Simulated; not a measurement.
HfN: several calculations on one system

**1. Relaxation**

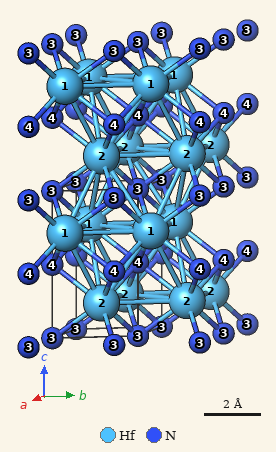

This is the input geometry for a relaxation of crystalline HfN (set up in P6_3/mmc). The picture is a ball-and-stick view of the cell of the calculation, repeated 2 × 2 × 2 with one cell outlined, seen slightly off an axis.

Case: biaxial strain in the a-b plane of +2.0 %; c and atoms relaxed.

Method: DFT r2SCAN, scalar-relativistic, plane waves, PAW.

Input
```yaml
crystal:
  lattice:
    - [3.2071871051, 0.0, 0.0]
    - [-1.6035935526, 2.7775055077, 0.0]
    - [0.0, 0.0, 5.3601420262]
  atoms:
    - { symbol: Hf, position: [0.6666666667, 0.3333333333, 0.75] }
    - { symbol: Hf, position: [0.3333333333, 0.6666666667, 0.25] }
    - { symbol: "N", position: [0.0, 0.0, 0.0] }
    - { symbol: "N", position: [0.0, 0.0, 0.5] }
basis:
  ecutwfc: 500
kpoints:
  mp_grid: { grid: [18, 18, 10] }
hamiltonian:
  xc: r2scan
scf:
  occupations: { method: gaussian, width: 0.1 }
output:
  forces: true
  stress: true
  eigenvalues: true
relax:
  adjacent_minimum: "off"
  f_tol: 0.008
  max_steps: 40
  cell: { stress_tol: 0.015, fix: [a, b, gamma] }
```

Launched with:
```bash
dft run input.yaml --threads 1 --pin off --max-ram 2560MiB --backend cpu --events-out ev --progress --plain --runs-dir out
```

Predict the outcome.

Answer. The atoms keep their places relative to the cell (all moves are under 0.005 Å). Cell: a = b unchanged at 3.207 Å, c 5.360 → 5.383 Å (+0.4 %). Volume +0.4 %. Some distances before and after: Hf1–Hf2 3.258 → 3.267 Å. The space group stays P6_3/mmc (No. 194). The energy falls by 0.4 meV per atom in 2 accepted moves (4 points after the start). All forces vanish by symmetry, so only the cell relaxes. Pressure: −7.20 GPa at the start and −8.26 GPa at the end. The line search rejected the trial step at point 1 of the run, counted from 0. The SCF was repeated once at an unchanged geometry on a basis and grid sized afresh for the cell, which shifted the energy by less than 0.05 meV per atom at most.

History of the run:

```tsv
step	E − E(0), meV/atom	pressure, GPa	volume, Å³/atom	note
0	0.00	-7.20	11.937	
1	0.30	-9.62	12.056	rejected
2	-0.38	-8.28	11.989	
3	-0.38	-8.26	11.988	
4	-0.39	-8.26	11.988	same geometry, new basis
```

**2. Relaxation**

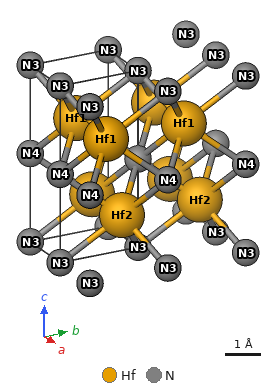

Solid HfN (set up in P6_3/mmc), before the relaxation. A ball-and-stick model of the cell of the calculation, repeated 2 × 2 × 1 with one cell outlined, seen slightly off an axis.

Case: biaxial strain in the a-b plane of +4.0 %; c and atoms relaxed.

Level of theory: DFT r2SCAN, scalar-relativistic, plane waves, PAW.

Input file:
```yaml
crystal:
  lattice:
    - [3.2700731268, 0.0, 0.0]
    - [-1.6350365634, 2.8319664001, 0.0]
    - [0.0, 0.0, 5.2950390866]
  atoms:
    - { symbol: Hf, position: [0.6666666667, 0.3333333333, 0.75] }
    - { symbol: Hf, position: [0.3333333333, 0.6666666667, 0.25] }
    - { symbol: "N", position: [0.0, 0.0, 0.0] }
    - { symbol: "N", position: [0.0, 0.0, 0.5] }
basis:
  ecutwfc: 500
kpoints:
  mp_grid: { grid: [18, 18, 10] }
hamiltonian:
  xc: r2scan
scf:
  occupations: { method: gaussian, width: 0.1 }
output:
  forces: true
  stress: true
  eigenvalues: true
relax:
  adjacent_minimum: "off"
  f_tol: 0.008
  max_steps: 40
  cell: { stress_tol: 0.015, fix: [a, b, gamma] }
```

Command:
```bash
dft run input.yaml --threads 1 --pin off --max-ram 2560MiB --backend cpu --events-out ev --progress --plain --runs-dir out
```

### Where does the relaxation end?

Over 2 accepted moves (4 points after the start) the energy falls by 2.3 meV per atom. All forces vanish by symmetry, so only the cell relaxes. Pressure: −13.25 GPa at the start and −15.57 GPa at the end. The line search rejected the trial step at point 1 of the run, counted from 0. The SCF was repeated once at an unchanged geometry on a basis and grid sized afresh for the cell, which shifted the energy by less than 0.05 meV per atom at most. No atom moves by more than 0.005 Å relative to the cell. The drawn cell changes as follows: a = b unchanged at 3.270 Å, c 5.295 → 5.351 Å (+1.1 %); the volume changes by +1.1 %. Among the contacts that change: Hf1–Hf2 3.252 → 3.274 Å, Hf1–N3 2.306 → 2.314 Å. The space group stays P6_3/mmc (No. 194).

Step by step:

| step | E − E(0), meV/atom | pressure, GPa | volume, Å³/atom | note |
| --- | --- | --- | --- | --- |
| 0 | 0.00 | -13.25 | 12.259 |  |
| 1 | 3.01 | -18.86 | 12.587 | rejected |
| 2 | -2.28 | -15.66 | 12.394 |  |
| 3 | -2.29 | -15.57 | 12.388 |  |
| 4 | -2.32 | -15.57 | 12.388 | same geometry, new basis |

The end point in the same view:

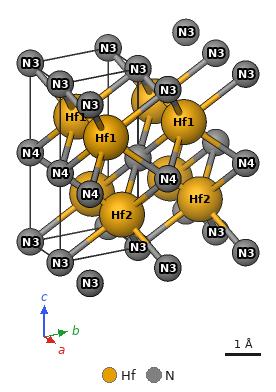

**3. A change**

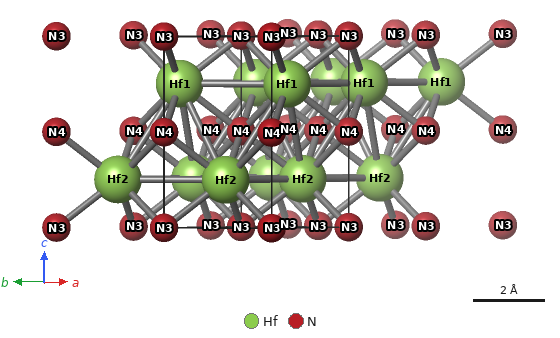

Reference structure: crystalline HfN (set up in P6_3/mmc). The picture is a ball-and-stick view of the cell of the calculation, repeated 3 × 2 × 1 with one cell outlined, seen from a free direction.

All numbers below come from DFT r2SCAN, scalar-relativistic, plane waves, PAW. Set-up: plane-wave cutoff 500 eV; k-point mesh 18 × 18 × 10; occupations gaussian; smearing width 0.1 eV; no spin polarisation.

The variant: Biaxial strain in the a–b plane, +4.0 %, is applied. The c axis and the atoms are relaxed.

Q: What does the calculation give for the changed structure?

A: The drawn cell changes as follows: a = b 3.144 → 3.270 Å (+4.0 %), c 5.425 → 5.351 Å (−1.4 %); the volume changes by +6.7 %. No atom moves by more than 0.005 Å relative to the cell. Among the bonded contacts that change: Hf–Hf 3.144 → 3.270 Å, Hf–N 2.266 → 2.314 Å, Hf–Hf 3.264 → 3.274 Å. The space group stays P6_3/mmc (No. 194). Energy change: +71.6 meV per atom. The pressure goes from 0.0 to −15.6 GPa. The principal stresses (compression positive) are 0.0 GPa along c and −23.3 GPa across it.

Drawn alike, the variant:

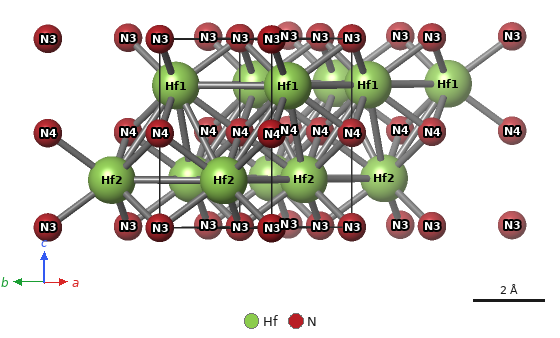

**4. Series**

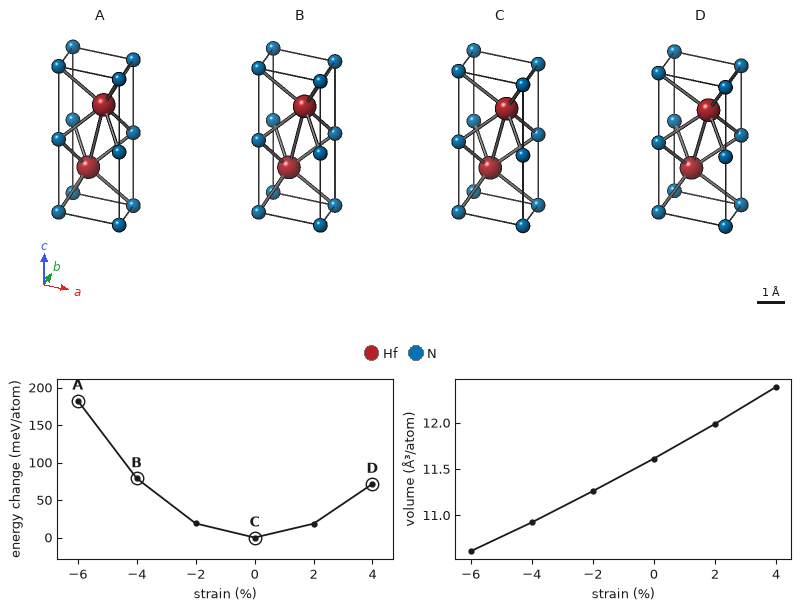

Members of a series of calculations on a crystal of HfN (set up in P6_3/mmc), marked on the first curve. The picture is a ball-and-stick view of the cell of the calculation, seen slightly off an axis.

These are results of an electronic-structure code, DFT r2SCAN, scalar-relativistic, plane waves, PAW, not measurements. Set-up: plane-wave cutoff 500 eV; k-point mesh 18 × 18 × 10; occupations gaussian; smearing width 0.1 eV; no spin polarisation.

> Describe the series.

Biaxial strain in the a–b plane, c and atoms relaxed. A (strain −6.0 %): energy change 183 meV/atom, volume 10.61 Å³ per atom. B (strain −4.0 %): energy change 79.0 meV/atom, volume 10.92 Å³ per atom. C (strain 0.0 %): energy change 0.0 meV/atom, volume 11.61 Å³ per atom. D (strain 4.0 %): energy change 71.6 meV/atom, volume 12.39 Å³ per atom. The rest compares A with D. The drawn cell changes as follows: a = b 2.956 → 3.270 Å (+10.6 %), c 5.610 → 5.351 Å (−4.6 %); the volume changes by +16.8 %. Near-neighbour distances before and after: Hf–Hf 2.956 → 3.270 Å, Hf–N 2.209 → 2.314 Å, Hf–Hf 3.283 → 3.274 Å.

Wall times with 4 atoms in the input, where recorded: r2SCAN single point, 73 s; r2SCAN cell relaxation (5 runs), 4.3 to 7.6 min each. They ran on one thread of Intel Xeon at 2.5 GHz (Skylake/Cascade Lake). Each time covers all that its run computed. The hosts were shared, so the times are rough. The program was a development build.
